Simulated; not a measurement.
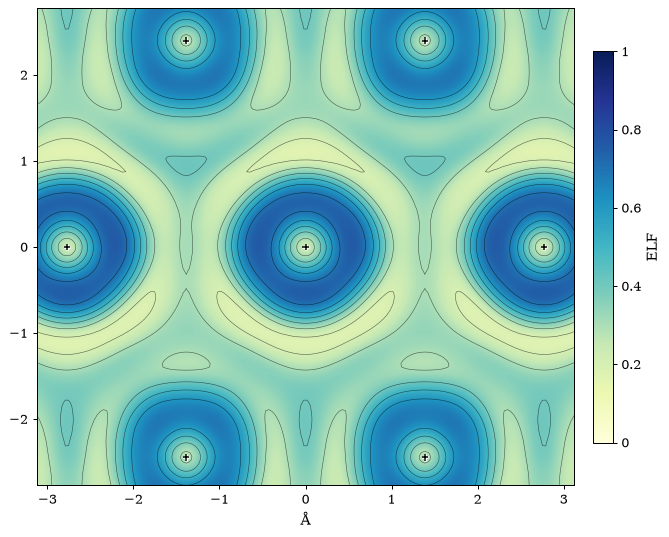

The ELF on a plane through atoms (crosses mark nuclei in the plane).

Computed with DFT PBE, spin-orbit coupling, plane waves, PAW.

Candidates:
A. Hf$_{3}$Zr$_{2}$ (slab), a = 3.22 Å, b = 3.22 Å, c = 25.24 Å, α = 90.00°, β = 90.00°, γ = 120.00°. 
B. MoIr, a = 4.46 Å, b = 2.77 Å, c = 4.84 Å, α = 90.00°, β = 90.00°, γ = 90.00°. Space group Pmma.

### Which system is this?

Candidate B: MoIr on the (100) plane of the conventional cell, which holds Mo and Ir. Mo–Mo (2.77 Å): the ELF is about 0.30 at the midpoint. Ir–Ir (2.77 Å): the ELF is about 0.40 at the midpoint.

Of two timed runs behind this (PBE single point with spin-orbit coupling), the shorter took 76 s of wall time and the longer 4.9 min, on 2 to 4 threads of Arm Neoverse N1 or Intel Xeon Platinum 8259CL (Skylake/Cascade Lake). Shared hosts; development build.
